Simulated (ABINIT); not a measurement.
# Ni (Im-3m) in ABINIT: reference runs

Reference runs on Ni: the cell as given.

Everything below comes from runs of ABINIT 10.8.3 (patched build). Logs are shortened: lines on timing, memory, paths and dates and some standing lists are left out, and cuts for length are marked. The log counts tension as positive stress, the text compression.

## (1) The crystal as given

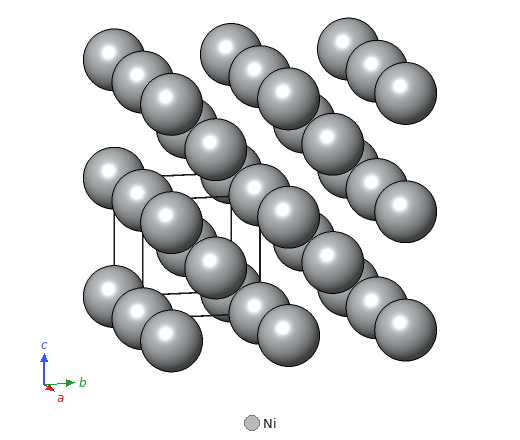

The structure, seen slightly off an axis (nickel light grey).

This isn't the form of Ni at room conditions, which is fcc.

## (2) Single point, PBE, collinear spin, ferromagnetic start

Input file run.abi:

```
# Pseudopotentials
pp_dirpath "./"
pseudos "Ni.GGA_PBE-JTH.xml"

# Structure
acell 3*1.0 Angstrom
rprim
    -1.3837154700     1.3837154700     1.3837154700
     1.3837154700    -1.3837154700     1.3837154700
     1.3837154700     1.3837154700    -1.3837154700
ntypat 1
znucl 28
natom 1
typat 1
xred
     0.0000000000     0.0000000000     0.0000000000

# Plane-wave basis
ecut 41.0
pawecutdg 63.0

# k points
kptopt 1
ngkpt 13 13 13
nshiftk 1
shiftk 0.0 0.0 0.0

# Exchange and correlation
ixc 11

# Bands and occupations
nband 14
occopt 3
tsmear 0.00183747

# Spin
nsppol 2
spinat
     0.0000000000     0.0000000000     1.0000000000

# SCF cycle
nstep 100
tolvrs 1.0e-9

# Output
iomode 3
prtwf 0
prtden 0
prteig 0
prtebands 0
```

Potentials or basis: JTH PAW PBE v2.0.

Run with:

```console
> abinit run.abi > log 2>&1
```

run.abo:

```text
.Version 10.8.3 of ABINIT
 Symmetries : space group Im -3 m (#229); Bravais cI (body-center cubic)
================================================================================
 Values of the parameters that define the memory need of the present run
     intxc =       0    ionmov =       0      iscf =      17    lmnmax =      18
     lnmax =       6     mgfft =      30  mpssoang =       3    mqgrid =    3001
     natom =       1  nloc_mem =       2    nspden =       2   nspinor =       1
    nsppol =       2      nsym =      48    n1xccc =       1    ntypat =       1
    occopt =       3   xclevel =       2
       mpw =         925          nfft =       27000          nkpt =          84
 PAW method is used; the additional fine FFT grid is defined by:
   mgfftf=        36    nfftf =     46656
================================================================================
================================================================================

--------------------------------------------------------------------------------
------------- Echo of variables that govern the present computation ------------
--------------------------------------------------------------------------------
 -outvars: echo values of preprocessed input variables --------
            acell      1.8897261259E+00  1.8897261259E+00  1.8897261259E+00 Bohr
              amu      5.86900000E+01
             ecut      4.10000000E+01 Hartree
                       outvar_i_n : Printing only first  50 k-points.
              ixc          11
                       outvar_i_n : Printing only first  50 k-points.
         kptrlatt       13    0    0      0   13    0      0    0   13
          kptrlen      5.88775383E+01
            natom           1
            nband          14
            ngfft          30      30      30
          ngfftdg          36      36      36
             nkpt          84
           nspden           2
           nsppol           2
            nstep         100
             nsym          48
           ntypat           1
                       prtocc : prtvol=0, do not print more k-points.
                       1.000000  1.000000  1.000000  1.000000  1.000000  1.000000
                       1.000000  1.000000  1.000000  0.000000  0.000000  0.000000
                       0.000000  0.000000
                       1.000000  1.000000  1.000000  1.000000  1.000000  1.000000
                       1.000000  1.000000  1.000000  0.000000  0.000000  0.000000
                       0.000000  0.000000
                       1.000000  1.000000  1.000000  1.000000  1.000000  1.000000
                       1.000000  1.000000  1.000000  0.000000  0.000000  0.000000
                       0.000000  0.000000
                       1.000000  1.000000  1.000000  1.000000  1.000000  1.000000
                       1.000000  1.000000  1.000000  0.000000  0.000000  0.000000
                       0.000000  0.000000
                       1.000000  1.000000  1.000000  1.000000  1.000000  1.000000
                       1.000000  1.000000  1.000000  0.000000  0.000000  0.000000
                       0.000000  0.000000
                       1.000000  1.000000  1.000000  1.000000  1.000000  1.000000
                       1.000000  1.000000  1.000000  0.000000  0.000000  0.000000
[... 118 lines left out ...]
                       1.000000  1.000000  1.000000  1.000000  1.000000  1.000000
                       1.000000  1.000000  1.000000  0.000000  0.000000  0.000000
                       0.000000  0.000000
                       1.000000  1.000000  1.000000  1.000000  1.000000  1.000000
                       1.000000  1.000000  1.000000  0.000000  0.000000  0.000000
                       0.000000  0.000000
                       1.000000  1.000000  1.000000  1.000000  1.000000  1.000000
                       1.000000  1.000000  1.000000  0.000000  0.000000  0.000000
                       0.000000  0.000000
                       1.000000  1.000000  1.000000  1.000000  1.000000  1.000000
                       1.000000  1.000000  1.000000  0.000000  0.000000  0.000000
                       0.000000  0.000000
                       1.000000  1.000000  1.000000  1.000000  1.000000  1.000000
                       1.000000  1.000000  1.000000  0.000000  0.000000  0.000000
                       0.000000  0.000000
                       prtocc : prtvol=0, do not print more k-points.
           occopt           3
        pawecutdg      6.30000000E+01 Hartree
         pawxcdev           0
           prtden           0
        prtebands           0
           prteig           0
            prtwf           0
            rprim     -1.3837154700E+00  1.3837154700E+00  1.3837154700E+00
                       1.3837154700E+00 -1.3837154700E+00  1.3837154700E+00
                       1.3837154700E+00  1.3837154700E+00 -1.3837154700E+00
          spgroup         229
           spinat      0.0000000000E+00  0.0000000000E+00  1.0000000000E+00
           tolvrs      1.00000000E-09
           tsmear      1.83747000E-03 Hartree
            typat      1
           useylm           1
                       outvars : Printing only first  50 k-points.
            znucl       28.00000
[... 99 lines left out ...]
- [  2.6148433,  -2.6148433,   2.6148433, ]
- [  2.6148433,   2.6148433,  -2.6148433, ]
lattice_lengths: [   4.52904,    4.52904,    4.52904, ]
lattice_angles: [109.471, 109.471, 109.471, ] # degrees, (23, 13, 12)
lattice_volume:   7.1514974E+01
convergence: {deltae: -5.883E-12, res2:  4.912E-11, residm:  4.353E-04, diffor: null, }
etotal    :  -1.70864085E+02
entropy   :   0.00000000E+00
fermie    :   4.34212095E-01
cartesian_stress_tensor: # hartree/bohr^3
- [ -2.92663722E-04,   0.00000000E+00,   0.00000000E+00, ]
- [  0.00000000E+00,  -2.92663722E-04,   0.00000000E+00, ]
- [  0.00000000E+00,   0.00000000E+00,  -2.92663722E-04, ]
pressure_GPa:   8.6105E+00
xred      :
- [  0.0000E+00,   0.0000E+00,   0.0000E+00, Ni]
cartesian_forces: # hartree/bohr
- [ -0.00000000E+00,  -0.00000000E+00,  -0.00000000E+00, ]
force_length_stats: {min:   0.00000000E+00, max:   0.00000000E+00, mean:   0.00000000E+00, }
...

 Integrated electronic and magnetization densities in atomic spheres:
 ------------------------------------------------------------------------------------------------------------
 Radius=ratsph(iatom), smearing ratsm=  0.0000. Diff(up-dn)=approximate z local magnetic moment.
    Atom    Radius    up_density   dn_density  Total(up+dn)  Diff(up-dn)
    1 Ni   1.81432     8.237907     7.624675     15.862582     0.613232
 ------------------------------------------------------------------------------------------------------------
  Sum:                 8.237907     7.624675     15.862582     0.613232
 Total magnetization (from the atomic spheres):                0.613232
 Total magnetization (exact up - dn):                          0.586355

================================================================================

 ----iterations are completed or convergence reached----

 Mean square residual over all n,k,spin=   33.675E-08; max=  43.532E-05
 reduced coordinates (array xred) for    1 atoms
       0.000000000000      0.000000000000      0.000000000000
 rms dE/dt=  0.0000E+00; max dE/dt=  0.0000E+00; dE/dt below (all hartree)
    1       0.000000000000      0.000000000000      0.000000000000

 cartesian coordinates (angstrom) at end:
    1      0.00000000000000     0.00000000000000     0.00000000000000

 cartesian forces (hartree/bohr) at end:
    1     -0.00000000000000    -0.00000000000000    -0.00000000000000
 frms,max,avg= 0.0000000E+00 0.0000000E+00   0.000E+00  0.000E+00  0.000E+00 h/b

 cartesian forces (eV/Angstrom) at end:
    1     -0.00000000000000    -0.00000000000000    -0.00000000000000
 frms,max,avg= 0.0000000E+00 0.0000000E+00   0.000E+00  0.000E+00  0.000E+00 e/A
 length scales=  1.889726125908  1.889726125908  1.889726125908 bohr
              =  1.000000000000  1.000000000000  1.000000000000 angstroms
 Fermi (or HOMO) energy (hartree) =   0.43421   Average Vxc (hartree)=  -0.49281
 Magnetization (Bohr magneton)=  5.86355983E-01
 Total spin up =  9.29317799E+00   Total spin down =  8.70682201E+00
 Eigenvalues (hartree) for nkpt=  84  k points, SPIN UP:
 kpt#   1, nband= 14, wtk=  0.00046, kpt=  0.0000  0.0000  0.0000 (reduced coord)
  -3.36856   -1.90750   -1.90750   -1.90750    0.09685    0.34667    0.34667    0.34667
   0.40092    0.40092    1.40996    1.40996    1.40996    1.59050
      occupation numbers for kpt#   1
   1.00000    1.00000    1.00000    1.00000    1.00000    1.00000    1.00000    1.00000
   1.00000    1.00000    0.00000    0.00000    0.00000    0.00000
 prteigrs : prtvol=0 or 1, do not print more k-points.

 Eigenvalues (hartree) for nkpt=  84  k points, SPIN DOWN:
 kpt#   1, nband= 14, wtk=  0.00046, kpt=  0.0000  0.0000  0.0000 (reduced coord)
  -3.34067   -1.88014   -1.88014   -1.88014    0.09654    0.37265    0.37265    0.37265
   0.42019    0.42019    1.40635    1.40635    1.40635    1.58875
      occupation numbers for kpt#   1
   1.00000    1.00000    1.00000    1.00000    1.00000    1.00000    1.00000    1.00000
   0.99952    0.99952    0.00000    0.00000    0.00000    0.00000
 prteigrs : prtvol=0 or 1, do not print more k-points.

--- !EnergyTerms
iteration_state     : {dtset: 1, }
comment             : Components of total free energy in Hartree
kinetic             :  2.89613152874665E+01
hartree             :  3.94626979579061E+01
xc                  : -6.67143253726849E+00
Ewald energy        : -1.12732534407288E+02
psp_core            :  5.53535128229892E+00
local_psp           : -1.19612845968234E+02
PAW spherical_terms : -5.80611168981134E+00
internal            : -1.70863560074930E+02
'-kT*entropy'       : -5.25923984115235E-04
total_energy        : -1.70864085998914E+02
total_energy_eV     : -4.64944863968297E+03
...

--- !EnergyTermsDC
iteration_state     : {dtset: 1, }
comment             : '"Double-counting" decomposition of free energy'
band_energy         : -1.45612395528436E+01
Ewald energy        : -1.12732534407288E+02
psp_core            :  5.53535128229892E+00
xc_dc               : -3.74538776282498E+01
PAW spherical_terms : -1.16512592581370E+01
internal            : -1.70863559564220E+02
'-kT*entropy'       : -5.25923984115235E-04
total_energy_dc     : -1.70864085488204E+02
total_energy_dc_eV  : -4.64944862578583E+03
...

--- !EnergyTermsWithPAWCore
iteration_state     : {dtset: 1, }
comment             : 'Components of total free energy, including PAW core contributions'
Total energy        : -1.52079163114106E+03
Total energy DC     : -1.52079163063035E+03
Total energy (eV)   : -4.13828484746348E+04
Total energy DC (eV): -4.13828484607376E+04
...

 Cartesian components of stress tensor (hartree/bohr^3)
  sigma(1 1)= -2.92663722E-04  sigma(3 2)=  0.00000000E+00
  sigma(2 2)= -2.92663722E-04  sigma(3 1)=  0.00000000E+00
  sigma(3 3)= -2.92663722E-04  sigma(2 1)=  0.00000000E+00

-Cartesian components of stress tensor (GPa)         [Pressure=  8.6105E+00 GPa]
- sigma(1 1)= -8.61046398E+00  sigma(3 2)=  0.00000000E+00
- sigma(2 2)= -8.61046398E+00  sigma(3 1)=  0.00000000E+00
- sigma(3 3)= -8.61046398E+00  sigma(2 1)=  0.00000000E+00

== END DATASET(S) ==============================================================
================================================================================

 -outvars: echo values of variables after computation  --------
            acell      1.8897261259E+00  1.8897261259E+00  1.8897261259E+00 Bohr
           etotal     -1.7086408549E+02
            fcart     -0.0000000000E+00 -0.0000000000E+00 -0.0000000000E+00
            rprim     -1.3837154700E+00  1.3837154700E+00  1.3837154700E+00
                       1.3837154700E+00 -1.3837154700E+00  1.3837154700E+00
                       1.3837154700E+00  1.3837154700E+00 -1.3837154700E+00
           strten     -2.9266372199E-04 -2.9266372199E-04 -2.9266372199E-04
                       0.0000000000E+00  0.0000000000E+00  0.0000000000E+00
 Calculation completed.
```

It took 71 s on 1 thread of Intel Xeon Platinum 8488C (Sapphire Rapids), shared host; peak memory 0.16 GiB.

Results:

```yaml
Free_energy: -4649.4486 eV
Pressure: 8.6 GPa
Band_gap_on_the_k_mesh: none (metal or under the smearing width)
Net_moment: 0.59 μB per cell
Site_moments: Ni +0.61 μB
Valence_electrons_inside_the_program's_atomic_spheres: Ni 15.86 (radii [0.9601] Å)
```

Levels at points of the mesh, in eV from the Fermi level:
Spin up:
| k point | band 7 | band 8 | band 9 | band 10 | band 11 | band 12 |
| --- | --- | --- | --- | --- | --- | --- |
| (0.00, 0.00, 0.00) | -2.38 | -2.38 | -0.91 | -0.91 | 26.55 | 26.55 |
Spin down:
| k point | band 6 | band 7 | band 8 | band 9 | band 10 | band 11 | band 12 | band 13 |
| --- | --- | --- | --- | --- | --- | --- | --- | --- |
| (0.00, 0.00, 0.00) | -1.68 | -1.68 | -1.68 | -0.38 | -0.38 | 26.45 | 26.45 | 26.45 |
